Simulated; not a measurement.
System: Sb.

```cif
data_structure
_symmetry_space_group_name_H-M 'P 1'
_symmetry_Int_Tables_number 1
_cell_length_a 3.3399
_cell_length_b 3.3693
_cell_length_c 5.3305
_cell_angle_alpha 91.151
_cell_angle_beta 90.425
_cell_angle_gamma 119.134
_cell_volume 52.38
loop_
_atom_site_label
_atom_site_type_symbol
_atom_site_fract_x
_atom_site_fract_y
_atom_site_fract_z
_atom_site_occupancy
Sb1 Sb 0.66667 0.33333 0.75000 1
Sb2 Sb 0.33333 0.66667 0.25000 1
```

Space group P-1; changed on purpose from its base cell (equal xy, yz and zx shear strains of +2 %, PAW files).

Method: DFT, LDA, PAW with the program's default frozen-core files, scalar-relativistic.

Question: Predict the valence pseudo-density and electron localisation function between the atoms.

Answer: Sb–Sb (3.34 Å): ρ at the midpoint is about 0.17 e/Å³; the ELF is about 0.30 at the midpoint.
Sb–Sb (3.40 Å): ρ is about 0.15 e/Å³ halfway; the ELF is about 0.30 at the midpoint; no shared electron pair shows on this line.

Question: Does the calculation make it a metal, or give it a gap?

Answer: It has no gap at the Fermi level at this level of theory.

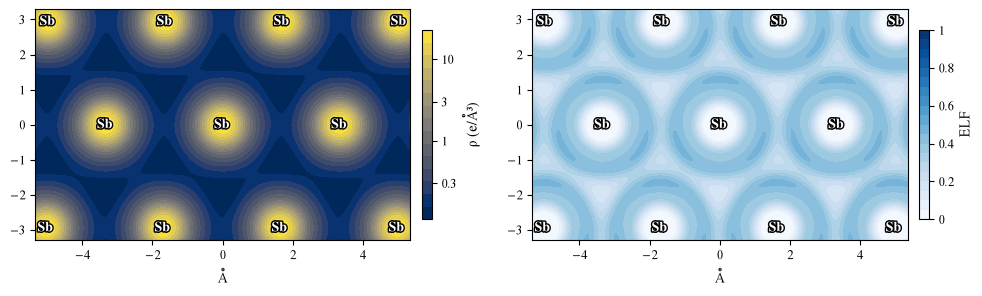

Computed valence pseudo-density and electron localisation function on the (001) plane of the conventional cell, in this order. 

In a PAW calculation such maps are meaningful between the atoms, not at the nuclei.

Cost: the run behind this (2 atoms in its input) needed 25 s of wall time on one thread of Arm Neoverse V2, with a peak memory of 0.62 GiB. Launch command: `dft run input.yaml --threads 1 --pin off --max-ram 3072MiB --backend cpu --events-out ev --progress --plain --runs-dir out`. The host was shared, so the time is rough. The program was a development build.
